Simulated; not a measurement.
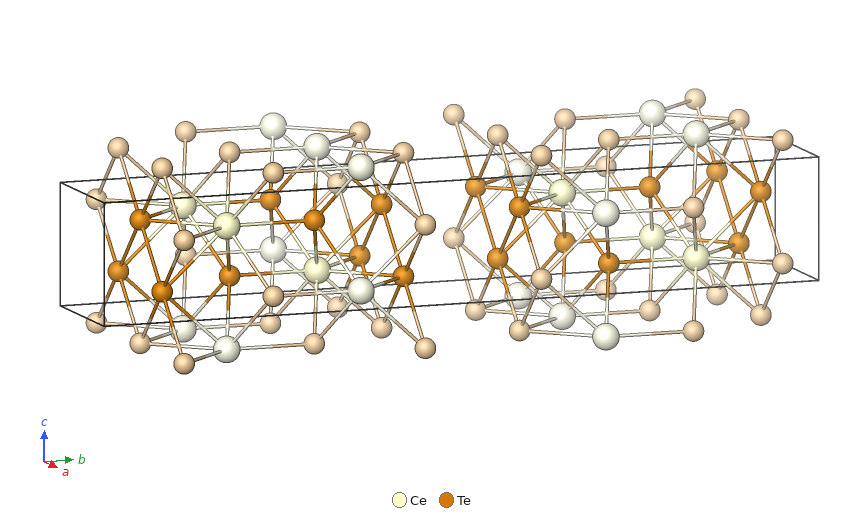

Crystal structure, ball-and-stick style, seen slightly off an axis. The parallelepiped is the conventional unit cell. The bonded neighbours beyond the faces are included, in fainter colours.

CeTe3, space group Cmcm (No. 63), a = 4.439 Å, b = 26.834 Å, c = 4.413 Å, α = 90.00°, β = 90.00°, γ = 90.00°. The structure was taken from a structure as deposited in the Crystallography Open Database. Earlier steps of the study may have refined or changed the cell and positions. The program was used for an electronic-structure calculation on it.

This one geometry was computed with an electronic-structure code (DFT, plane waves, PAW) at three levels of theory: PBEsol, LDA and PBE.

Q: Which level gives the highest pressure at this volume, and what does that say about its equilibrium volume?

A: Highest: PBE (0.0 GPa), which points to the largest equilibrium volume. Lowest, with the smallest volume: LDA (-3.8 GPa). Levels within 0.5 GPa of each other can't be told apart.

Q: How does the band gap change with the level of theory?

A: All levels give a metal.

Q: Collect the results in a table.

A:
| level | cutoff (eV) | k-mesh of the run's cell | gap (eV) | pressure (GPa) |
| --- | --- | --- | --- | --- |
| PBEsol | 420 | 6×8×8 | metal | -2.6 |
| LDA | 420 | 6×8×8 | metal | -3.8 |
| PBE | 420 | 6×8×8 | metal | 0.0 |

Gaps are taken on the k-mesh, the band path or extra points of each run.

Wall times with 8 atoms in the input: PBEsol single point, 29 s; LDA single point, 30 s; PBE single point, 2.8 min. They ran on 4 threads of Intel Xeon Platinum 8375C (Ice Lake). Launch command: `dft run input.yaml --threads 4 --pin off --max-ram 8192MiB --backend cpu --events-out ev --progress --plain --runs-dir out`. Each time covers all that its run computed. The hosts were shared with other jobs. The program was a development build.
